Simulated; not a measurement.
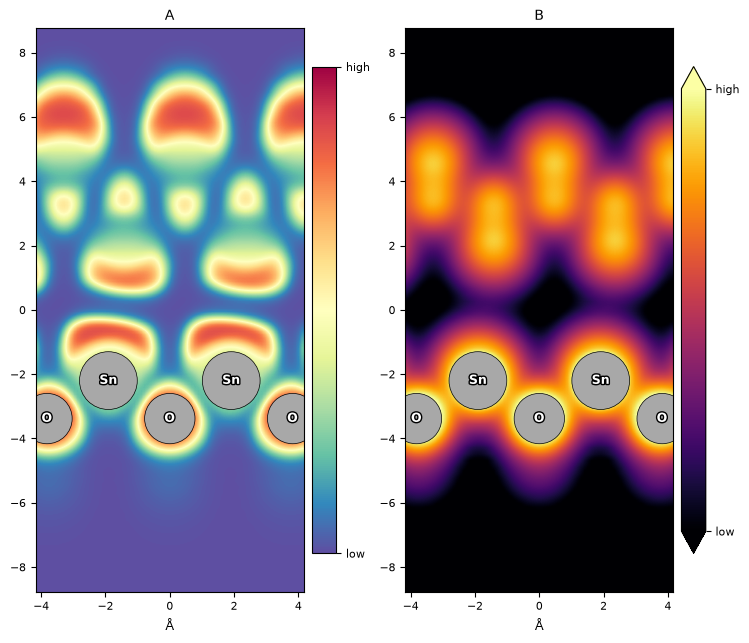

SnO (slab): 2 fields on the (010) plane of the calculation cell, a cut from vacuum to vacuum, with unlabelled colour scales. Grey discs cover the atomic cores.

PAW files of the earlier set (soft_1).

The calculation used DFT PBE+D3(BJ), scalar-relativistic, plane waves, PAW.

**The panels show electron localisation function and valence pseudo-density in some order. Assign them.**

Panel A: electron localisation function. Panel B: valence pseudo-density. From the grid: Sn–O (2.25 Å): ρ is about 0.44 e/Å³ halfway; the ELF peaks at about 0.85 in the valence shell of O, 0.6 Å from its nucleus, and is about 0.20 at the midpoint; no localised pair shows between them.

Cost: a run of the PBE+D3(BJ) single point behind this (8 atoms in its input) took 47 s (wall time) on 2 threads of Arm Neoverse N1, with a peak memory of 0.64 GiB. The host was shared, so the time is rough. The program was a development build.
